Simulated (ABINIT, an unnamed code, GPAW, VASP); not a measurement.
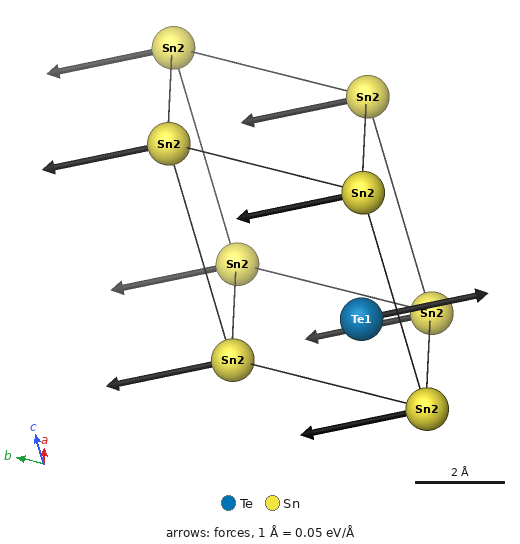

SnTe (2 atoms) with its atoms moved off their places at random, by some hundredths of an ångström. The arrows are the forces from GPAW (PAW data 1.2.1). The parent cell is a structure listed in the Materials Project. It needn't be the stable form of this composition.

```
Te Sn
1.0
     0.00000    3.61115    3.61115
     3.61115    0.00000    3.61115
     3.61115    3.61115    0.00000
Te Sn
1 1
Direct
  0.25104 0.25696 0.24113
  0.00788 0.99528 0.99274
```

The same cell was run in four programs or potential sets. Alike in all runs: functional PBE; k mesh 7 × 7 × 7 on the run's cell of 2 atoms; occupations fermi-dirac, width 0.05 eV; no spin polarisation; no spin-orbit coupling. The table gives the Cartesian components of the force on Te1; with the net force removed, that on Sn2 is equal and opposite.

```tsv
program	Fx on Te1 (eV/Å)	Fy on Te1 (eV/Å)	Fz on Te1 (eV/Å)
GPAW (PAW data 1.2.1)	-0.087	0.074	-0.045
unnamed code (unnamed-code PAW soft_1)	-0.089	0.075	-0.046
VASP (PBE potentials, release 64 Te, Sn_d)	?	?	?
ABINIT (JTH PAW PBE v2.0)	-0.079	0.078	-0.040
```

What does VASP (PBE potentials, release 64 Te, Sn_d) give?

Answer. (-0.089, 0.076, -0.046) eV/Å on Te1. The medians of the other rows are -0.087, 0.075, -0.045 eV/Å.

How well do the programs agree?

Answer. The size of the force spans 0.118 to 0.126 eV/Å. Against the median force vectors, the rows deviate by 0.001 eV/Å rms as a rule, and ABINIT (JTH PAW PBE v2.0) most, by 0.011 eV/Å. With one functional throughout, the spread comes from potentials, basis sets and numerical settings. Deviations count direction as well as size.

How long it took:

- GPAW: on 1 thread of an Arm Neoverse V2, started by `OMP_NUM_THREADS=1 python run.py`.
- unnamed code: 16 s of wall time on 1 thread of an Intel Xeon at 2.3 GHz, started by `dft run input.yaml --threads 1 --pin off --max-ram 3584MiB --backend cpu --events-out ev --progress --plain --runs-dir out`.
- VASP: on 1 core of an Intel Xeon 6975P-C (Granite Rapids), started by `mpirun -np 1 vasp_std > vasp.out`.
- ABINIT: on 1 thread of an Intel Xeon 6975P-C (Granite Rapids), started by `abinit run.abi > log 2>&1`.

Each run was timed once on a host shared with other jobs, which can slow it. A time includes anything else that the run computed. The unnamed code was a development build.
